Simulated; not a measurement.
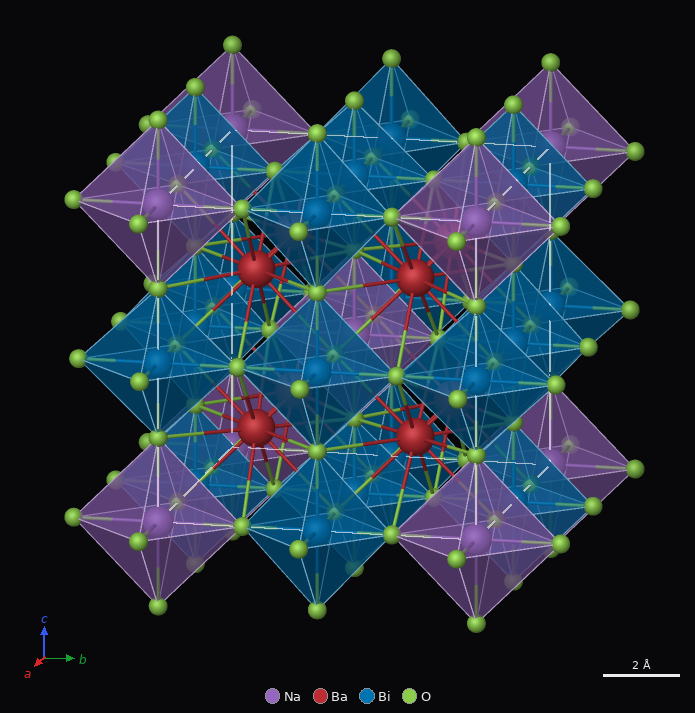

Polyhedral representation of a periodic structure, projected slightly off an axis. The frame is the conventional unit cell; atoms at its boundary are shown with their periodic copies. Some atoms of the next cells are drawn as well.

The lattice constants are a = 8.699 Å, b = 8.699 Å, c = 8.699 Å, α = 90.00°, β = 90.00°, γ = 90.00°.

The composition is Ba4NaBi3O12.

> State the lattice type.

Body-centred cubic.

> Give the coordination environment of Na.

Each Na has six O in an octahedral arrangement at about 2.3 Å.

> How many neighbours does Bi have, and of what kind?

Six O in a distorted octahedral arrangement at about 2.0 to 2.2 Å.

> Is the bonded network molecular, chain-like, layered or three-dimensional?

The bonds build a three-dimensional framework.

> What are the polyhedra, and do they share corners, edges or faces?

The polyhedra are BiO6 octahedra and NaO6 octahedra; they share corners.

The cell started as a structure listed in the Materials Project. Earlier steps of the study may have refined or changed the cell and positions. A calculation with the program used it as input.

At this level of theory the cell isn't at rest (stretched, at -5 GPa and force components up to 0.7 eV/Å), so its distances can differ from those at equilibrium, the more so the softer the solid.

Cost: the run behind this (20 atoms in its input) took 82 s of wall time on one thread of Intel Xeon Platinum 8175M (Skylake/Cascade Lake), with a peak memory of 1.8 GiB. Launch command: `dft run input.yaml --threads 1 --pin off --max-ram 2560MiB --backend cpu --events-out ev --progress --plain --runs-dir out`. The host was shared with other jobs. The program was a development build.
